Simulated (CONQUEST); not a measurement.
# SnPd: 7 runs along one coordinate

System: SnPd (8 atoms in the cell).
Method: Kohn-Sham DFT of a periodic cell, PBE, PseudoDojo NC PBE, no spin polarisation (CONQUEST 1.3).

The 7 runs differ only in the geometry, by an even scaling of the cell at fixed fractional positions. The structure derives from a Materials Project entry.

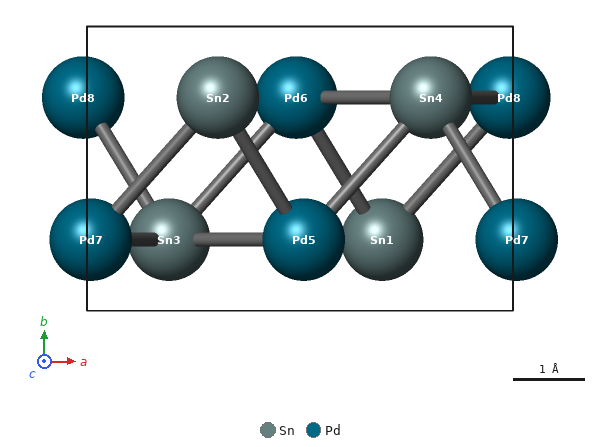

Figure 1. The structure of run 4 (ball-and-stick view of the cell of the calculation, set on other vectors, along the c axis; atoms are numbered from 1 in the order of the input).

### Input of run 4
```
IO.Title SnPd
IO.Coordinates coords.dat
IO.FractionalAtomicCoords T
IO.Iprint 2
IO.Iprint_init 1
General.NumberOfSpecies 2
General.PseudopotentialType hamann
AtomMove.TypeOfRun static
AtomMove.FullStress T
Grid.PointsAlongX 40
Grid.PointsAlongY 60
Grid.PointsAlongZ 64
DM.SolutionMethod diagon
Diag.MPMesh T
Diag.GammaCentred T
Diag.MPMeshX 5
Diag.MPMeshY 3
Diag.MPMeshZ 3
Diag.kT 0.00183747
minE.SCTolerance 1e-6
SC.MaxIters 100
IO.AtomChargeOutput T
%block ChemicalSpeciesLabel
1 118.710 Sn
2 106.420 Pd
%endblock
```

Command:
```bash
OMP_NUM_THREADS=1 Conquest
```

Lattice vectors (Å) and fractional positions of run 4:
```
   4.006203    0.000000    0.000000
   0.000000    6.004597    0.000000
   0.000000    0.000000    6.501831
Sn  0.250000  0.692785  0.906688
Sn  0.750000  0.307215  0.093312
Sn  0.250000  0.192785  0.593312
Sn  0.750000  0.807215  0.406688
Pd  0.250000  0.508777  0.306179
Pd  0.750000  0.491223  0.693821
Pd  0.250000  0.008777  0.193821
Pd  0.750000  0.991223  0.806179
```

Run 2 has the same physical settings and fractional positions; its lattice vectors (Å) are:
```
   3.952058    0.000000    0.000000
   0.000000    5.923444    0.000000
   0.000000    0.000000    6.413958
```

### Results, with one run withheld

| run | volume per atom (Å³) | free energy per atom, from the lowest run given (meV) | pressure (GPa) |
| --- | --- | --- | --- |
| 1 | 18.378 | 85.00 | 14.62 |
| 2 | 18.769 | ? | ? |
| 3 | 19.160 | 29.99 | 8.09 |
| 4 | 19.551 | 13.80 | 5.26 |
| 5 | 19.942 | 4.10 | 2.76 |
| 6 | 20.333 | 0.00 | 0.65 |
| 7 | 20.724 | 1.03 | −1.35 |

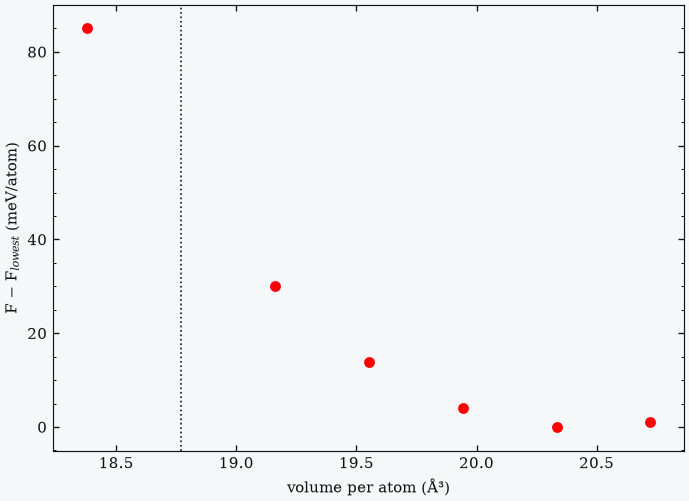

Figure 2. Free energy per atom of the runs given; the dotted line marks run 2.

What should run 2 give?

A cubic polynomial in V^(−2/3) (the Birch–Murnaghan form), fitted to the 6 runs given, misses them by at most 0.03 meV per atom. With x = V^(−2/3) − 0.13730 Å⁻², it reads F = 10.602 + 6115.1 x + 8.8132e+05 x² + 4.0401e+06 x³ (meV per atom). At run 2 it gives 53.40 meV per atom, and the run itself gives 53.61. The slope of the fit gives a pressure −dF/dV of 11.20 GPa there, and the run prints 11.23 GPa. The fit has its minimum at 20.445 Å³ per atom, where V d²F/dV² gives 104 GPa. Cell shape and fractional positions are held, so this is the stiffness under even scaling; the relaxed bulk modulus wasn't computed.

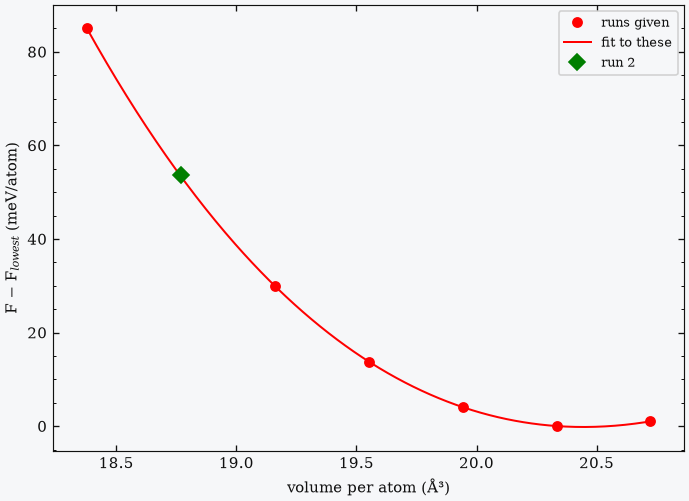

Figure 3. The fit and the withheld run.

### Some lines of the output (run 2)
```
[...]
          DFT Total Energy                 :      -857.265844451564362 Ha
          Free Energy (E-TS)               :      -857.294851895562488 Ha
          DFT Total Energy                 :      -857.280837933528232 Ha
          Free Energy (E-TS)               :      -857.291580722239928 Ha
          DFT Total Energy                 :      -857.290411529395328 Ha
          Free Energy (E-TS)               :      -857.291546270009917 Ha
          DFT Total Energy                 :      -857.290478918481313 Ha
          Free Energy (E-TS)               :      -857.291543558977537 Ha
          DFT Total Energy                 :      -857.290488655465992 Ha
          Free Energy (E-TS)               :      -857.291543308418568 Ha
          DFT Total Energy                 :      -857.290488466337592 Ha
      | Free Energy as E-TS      =      -857.291543308418568 Ha
      |* DFT total energy        =      -857.290488466337592 Ha
    force: Average pressure:     11.23014825 GPa
```

Notes: With a small basis of atomic orbitals these values can differ much from converged plane-wave results.

Cost: 7 timed runs behind this (PBE equation of state) needed 51 to 61 s of wall time each (median 56 s), on one thread of AMD EPYC 9R45 (Zen 5). The hosts were shared, so the times are rough.
